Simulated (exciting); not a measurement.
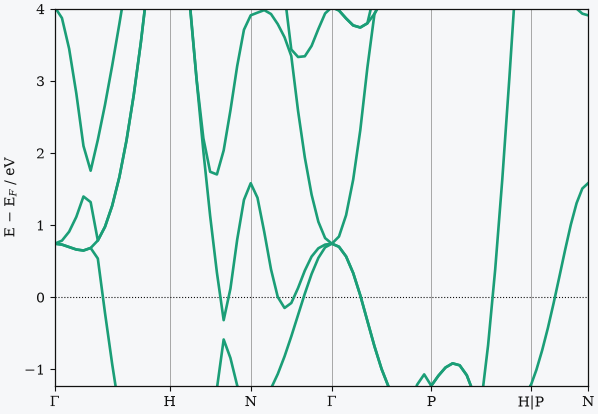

Band structure. Energies are counted from the Fermi level.

**Which system does the plot belong to?**
A. zincblende BeTe, space group F-43m, 2 atoms in the primitive cell (cubic a = 5.540 Å); LDA
B. bcc Ta, space group Im-3m, 1 atom in the primitive cell (cubic a = 3.303 Å); revPBE
C. diamond-type Si, space group Fd-3m, 2 atoms in the primitive cell (cubic a = 5.444 Å); LDA

B. A metal: bands cross the Fermi level along this path. A body-centred cubic lattice: the path Γ–H–N–Γ–P–H|P–N runs through the special points of its Brillouin zone.

exciting; revPBE, all-electron LAPW+lo, shipped species files, valence relativity iora*, no spin polarisation, no spin-orbit coupling, 11×11×11 k mesh, Fermi-Dirac smearing of 0.05 eV.

Spin-orbit coupling is left out, which matters for Ta. Bands are joined in order of energy, so crossings between the computed points show as kinks or gaps.

Cost: 3 timed runs behind this took 35 s to 5 min of wall time each, on one thread of Arm Neoverse V1 or Arm Neoverse V2. Among them: revPBE band structure, 35 s; LDA band structure (2 atoms), 5 min. The times give a sense of scale, and aren't a controlled comparison. The hosts were shared, so the times are rough.
